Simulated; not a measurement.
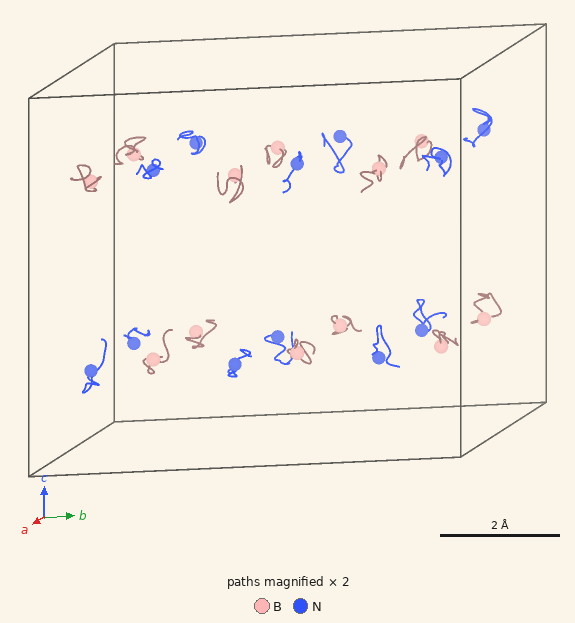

First-principles dynamics of a 24-atom cell of BN (built on the measured structure type), 120 fs long. Lines trace each atom's path, in the colour of its element; spheres stand at the starting positions. The excursions are magnified 2 times. Seen slightly off an axis in the simulation cell.

Method: DFT, PBEsol, plane waves, PAW. Run with plane-wave cutoff 420 eV; k-point mesh 4 × 2 × 2; Fermi-Dirac smearing 0.069 eV; Langevin thermostat (NVT); set temperature 800 K; time step 3 fs.

Input file:
```yaml
crystal:
  lattice:
    - [5.0011652085, 0.0, 0.0]
    - [-3.7508739063, 6.4967041786, 0.0]
    - [0.0, 0.0, 6.5236361402]
  atoms:
    - { symbol: B, position: [0.1666666667, 0.2222222222, 0.25] }
    - { symbol: B, position: [0.3333333333, 0.1111111111, 0.75] }
    - { symbol: "N", position: [0.1666666667, 0.2222222222, 0.75] }
    - { symbol: "N", position: [0.3333333333, 0.1111111111, 0.25] }
    - { symbol: B, position: [0.1666666667, 0.5555555556, 0.25] }
    - { symbol: B, position: [0.3333333333, 0.4444444444, 0.75] }
    - { symbol: "N", position: [0.1666666667, 0.5555555556, 0.75] }
    - { symbol: "N", position: [0.3333333333, 0.4444444444, 0.25] }
    - { symbol: B, position: [0.1666666667, 0.8888888889, 0.25] }
    - { symbol: B, position: [0.3333333333, 0.7777777778, 0.75] }
    - { symbol: "N", position: [0.1666666667, 0.8888888889, 0.75] }
    - { symbol: "N", position: [0.3333333333, 0.7777777778, 0.25] }
    - { symbol: B, position: [0.6666666667, 0.2222222222, 0.25] }
    - { symbol: B, position: [0.8333333333, 0.1111111111, 0.75] }
    - { symbol: "N", position: [0.6666666667, 0.2222222222, 0.75] }
    - { symbol: "N", position: [0.8333333333, 0.1111111111, 0.25] }
    - { symbol: B, position: [0.6666666667, 0.5555555556, 0.25] }
    - { symbol: B, position: [0.8333333333, 0.4444444444, 0.75] }
    - { symbol: "N", position: [0.6666666667, 0.5555555556, 0.75] }
    - { symbol: "N", position: [0.8333333333, 0.4444444444, 0.25] }
    - { symbol: B, position: [0.6666666667, 0.8888888889, 0.25] }
    - { symbol: B, position: [0.8333333333, 0.7777777778, 0.75] }
    - { symbol: "N", position: [0.6666666667, 0.8888888889, 0.75] }
    - { symbol: "N", position: [0.8333333333, 0.7777777778, 0.25] }
kpoints:
  mp_grid: { grid: [4, 2, 2] }
hamiltonian:
  xc: pbesol
scf:
  occupations: { method: fermi_dirac, width: 0.069 }
md:
  ensemble: nvt_langevin
  temperature: 800
  timestep: 3.0
  n_steps: 40
  initial_velocities: maxwell_boltzmann
  seed: 2252
```

Command:
```bash
dft run input.yaml --threads 4 --pin off --max-ram 3686MiB --backend cpu --events-out ev --progress --plain --runs-dir out
```

### How do the atoms move?

Root-mean-square distances from the starting positions over the second half, with the common drift of all atoms taken out: N 0.18 Å, B 0.16 Å. That is small against the typical shortest distance between atoms in the first frame, about 1.4 Å: the atoms vibrate about their sites and the arrangement holds. The mean temperature in the second half is 692 K (standard deviation 93 K). The potential energy still changes at the end, so equilibrium isn't shown. The potential energy in the second half lies on average 94.1 meV per atom above the first frame.

The run took 3.6 min on 4 threads of Arm Neoverse N1, on a shared host, peak memory 0.69 GiB.
